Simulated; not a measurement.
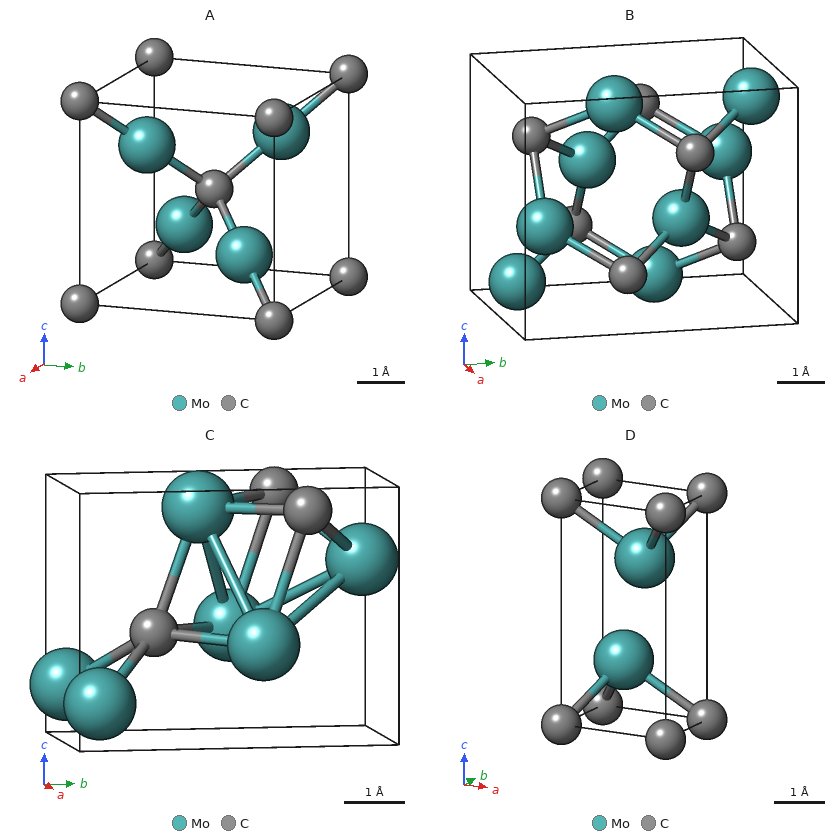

Four structures of Mo₂C, each relaxed to rest (conventional cells in solid outline, small ones repeated, each panel with its own scale). Method: DFT PBE, scalar-relativistic, plane waves, PAW, without spin polarisation.

### What are the structures shown?

A: cuprite (Cu₂O) type, Pn-3m; B: 12 atoms a cell on a primitive orthorhombic lattice, Pbcn; C: 6 atoms a cell on a primitive orthorhombic lattice, Pmn2_1; D: 3 atoms a cell on a primitive hexagonal lattice, P-3m1.

### Rank them by energy, lowest first.

B, then D (+68 meV/atom), C (+125 meV/atom) and A (+1137 meV/atom), energies at zero smearing.

### Collect the results in a table.

| panel | structure | E − E(lowest) (meV/atom) | volume (Å³/atom) | gap (eV) |
| --- | --- | --- | --- | --- |
| B | Pbcn | 0 | 12.5 | metal |
| D | P-3m1 | 68 | 12.6 | metal |
| C | Pmn2_1 | 125 | 12.2 | metal |
| A | Pn-3m | 1137 | 15.0 | metal |

Some of these may be structure types tried for this composition rather than known phases, and the most stable form need not be among them. Gaps are taken on the k-mesh, the band path or extra points of each run.

Wall time of the runs: PBE cell relaxation (3 runs, 3 to 6 atoms), 11 s to 4.6 min each; PBE single point (12 atoms), 3.8 min. They ran on one thread of various Arm Neoverse and Intel Xeon processors (where recorded). This isn't a like-for-like benchmark. Some hosts were shared, so the times are rough. The program was a development build.
